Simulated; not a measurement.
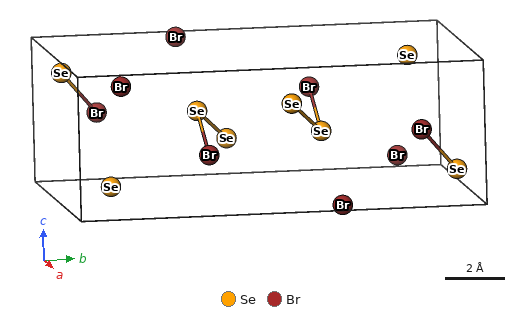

The starting point is crystalline SeBr (set up in P2_1/c) in its unrelaxed database cell. Style: ball-and-stick. Shown: the cell of the calculation, slightly off an axis.

These are results of DFT PBE+D3(BJ), scalar-relativistic, plane waves, PAW, not measurements. (plane-wave cutoff 420 eV; k-point mesh 4 × 2 × 6; occupations gaussian; smearing width 0.02 eV; no spin polarisation)

Change: The cell is strained by +3.4 % along [1 0 3], +0.5 % along b, −1.9 % along [3 0 −2] (volume +2.0 %) and atoms are displaced by up to 0.05 Å (root mean square over those that move 0.03 Å) relative to the cell: Br14 0.02 Å along [2 −3 0], Se4 0.05 Å along [2 0 1]. No relaxation follows.

Input
```yaml
crystal:
  lattice:
    - [7.2763977, 0.0, 0.1469]
    - [0.0, 14.3562664, 0.0]
    - [-0.5111899526, 0.0, 5.0456477896]
  atoms:
    - { symbol: Se, position: [0.2123697459, 0.0490146992, 0.8077785553] }
    - { symbol: Se, position: [0.7876302541, 0.5490146992, 0.6922214447] }
    - { symbol: Se, position: [0.7876302541, 0.9509853008, 0.1922214447] }
    - { symbol: Se, position: [0.2123697459, 0.4509853008, 0.3077785553] }
    - { symbol: Se, position: [0.4006090837, 0.1407238988, 0.0566211314] }
    - { symbol: Se, position: [0.5993909163, 0.6407238988, 0.4433788686] }
    - { symbol: Se, position: [0.5993909163, 0.8592761012, 0.9433788686] }
    - { symbol: Se, position: [0.4006090837, 0.3592761012, 0.5566211314] }
    - { symbol: Br, position: [0.6669649382, 0.144093429, 0.8256847172] }
    - { symbol: Br, position: [0.3330350618, 0.644093429, 0.6743152828] }
    - { symbol: Br, position: [0.3330350618, 0.855906571, 0.1743152828] }
    - { symbol: Br, position: [0.6669649382, 0.355906571, 0.3256847172] }
    - { symbol: Br, position: [0.0508289879, 0.1492641201, 0.4759904273] }
    - { symbol: Br, position: [0.9491710121, 0.6492641201, 0.0240095727] }
    - { symbol: Br, position: [0.9491710121, 0.8507358799, 0.5240095727] }
    - { symbol: Br, position: [0.0508289879, 0.3507358799, 0.9759904273] }
basis:
  ecutwfc: 420
kpoints:
  mp_grid: { grid: [4, 2, 6] }
hamiltonian:
  xc: pbe
  dispersion: d3bj
scf:
  occupations: { method: gaussian, width: 0.02 }
output:
  forces: true
  stress: true
  eigenvalues: true
```

Launched with:
```bash
dft run input.yaml --threads 4 --pin off --max-ram 7168MiB --backend cpu --events-out ev --progress --plain --runs-dir out
```

> What does the calculation give for the changed structure?

Near-neighbour distances before and after: Br–Se 2.367 → 2.345 to 2.442 Å, Se–Se 2.241 → 2.219 Å. The space group stays P2_1/c (No. 14). It costs 1.7 meV per atom. The pressure goes from 1.1 to 0.9 GPa. The principal stresses (compression positive) are 2.3 GPa along [2 0 −1], 0.3 GPa roughly along [1 0 3], 0.1 GPa along b. The largest forces, 0.81 eV/Å, act on Br9, Br10, Br11 and Br12; on Br10 it points along [−2 0 1]. The forces have little in common with the displacements (cosine −0.21). The gap on the k-mesh: 1.77 eV before, 1.70 eV after.

The changed structure in the same view:

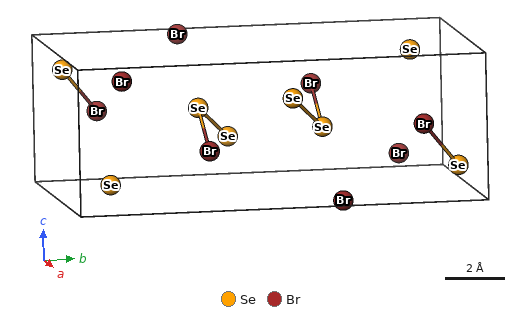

Run times: of two timed runs behind this (PBE+D3(BJ) single point; inputs of 16 atoms), the shorter needed 26 s of wall time and the longer 36 s, on 4 threads of Intel Xeon Platinum 8175M (Skylake/Cascade Lake). The hosts were shared with other jobs. The program was a development build.
